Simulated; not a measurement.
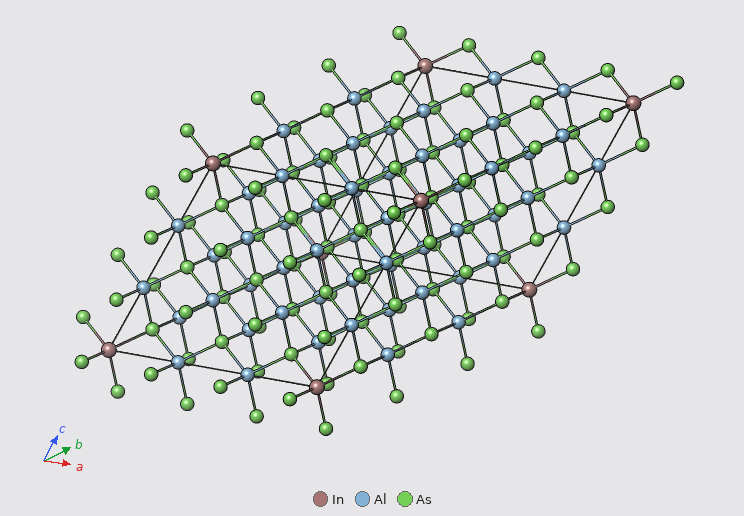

The image is a ball-and-stick drawing of a crystal, viewed from a general direction. The frame is the simulation cell; atoms at its boundary are shown with their periodic copies. Some atoms of the next cells are drawn as well. Cell: a = 12.008 Å, b = 12.008 Å, c = 12.008 Å, α = 60.00°, β = 60.00°, γ = 60.00°.

The solid is Al26InAs27. It is face-centred cubic, space group F-43m (No. 216). Cell content: 26 Al, 1 In, 27 As, that is 1 formula unit. Each In atom has four As in a tetrahedral arrangement at about 2.5 Å around it. Around each Al lie four As in a tetrahedral arrangement at about 2.5 Å. With all contacts inside bonding distance counted, the coordination numbers are As 4. The bonds build a three-dimensional framework.

Provenance: a structure as deposited in the Crystallography Open Database, repeated into a supercell with a point defect put in. Earlier steps of the study may have refined or changed the cell and positions. A calculation with the program used it as input.

At this level of theory the cell isn't at rest (force components up to 1.0 eV/Å), so its distances can differ from those at equilibrium, the more so the softer the solid.

Cost: a run of the calculation behind this (54 atoms in its input) needed 39 s of wall time on 4 threads of Arm Neoverse V2, with a peak memory of 5 GiB. Command: `dft run input.yaml --threads 4 --pin off --max-ram 8192MiB --backend cpu --events-out ev --progress --plain --runs-dir out`. The host was shared with other jobs. The program was a development build.
